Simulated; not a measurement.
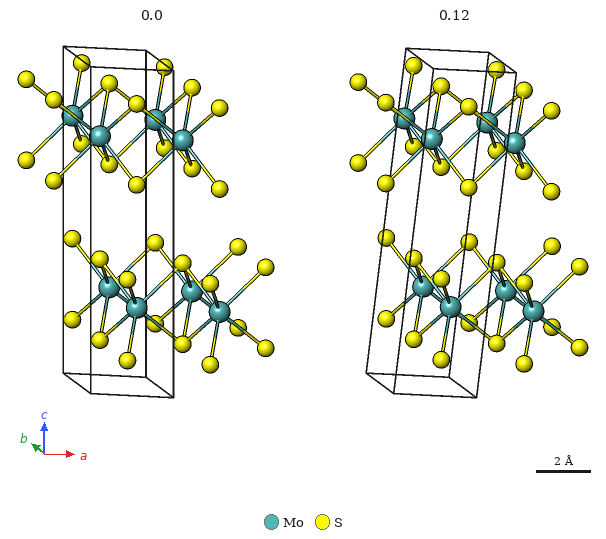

Crystalline MoS2 (set up in P6_3/mmc), under shear of c along a (cell held, atoms relaxed), with energies (extrapolated to zero smearing) counted from the relaxed crystal, which is the row at zero. The picture shows the first and the last member. The picture is a ball-and-stick view of the cell of the calculation, repeated 2 × 2 × 1 with one cell outlined, seen slightly off an axis.

Computed with an electronic-structure code: DFT PBEsol, scalar-relativistic, plane waves, PAW. (plane-wave cutoff 420 eV; k-point mesh 12 × 12 × 2; occupations gaussian; smearing width 0.02 eV; no spin polarisation; atoms relaxed in a fixed cell; force threshold 0.008 eV/Å)

```tsv
strain	energy (meV/atom)	a (Å)	c (Å)
0.0	0.00	3.141	12.585
0.02	0.24	3.141	12.588
0.04	0.92	3.141	12.595
0.06	1.93	3.141	12.608
0.08	?	?	?
0.12	5.32	3.141	12.675
```

Estimate the missing row from the others, and compare with the calculation.

Answer. A parabola through three neighbouring rows (0.04, 0.06, 0.12) gives, with Lagrange weights, (−0.5000)(0.92) + (1.3333)(1.93) + (0.1667)(5.32) = 3.00 meV/atom. The calculation gives 3.12 meV/atom (a = 3.141 Å, c = 12.625 Å). The estimate is 0.12 meV/atom too low.

The whole series:

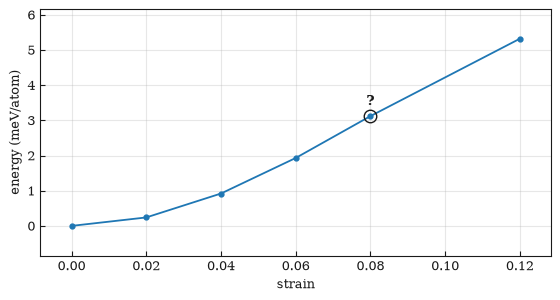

Whether another phase lies lower wasn't checked.

Limits of the set-up: without a dispersion correction the spacing of layers or molecules that only dispersion holds together is unreliable.

Wall-clock times with 6 atoms in the input, where recorded: PBEsol single point, 12 s; PBEsol relaxation (5 runs), 39 to 75 s each. They ran on one thread of virtual AMD Turin (Zen 5). Launch command: `dft run input.yaml --threads 1 --pin off --max-ram 2560MiB --backend cpu --events-out ev --progress --plain --runs-dir out`. Each time covers all that its run computed. The hosts were shared with other jobs. The program was a development build.
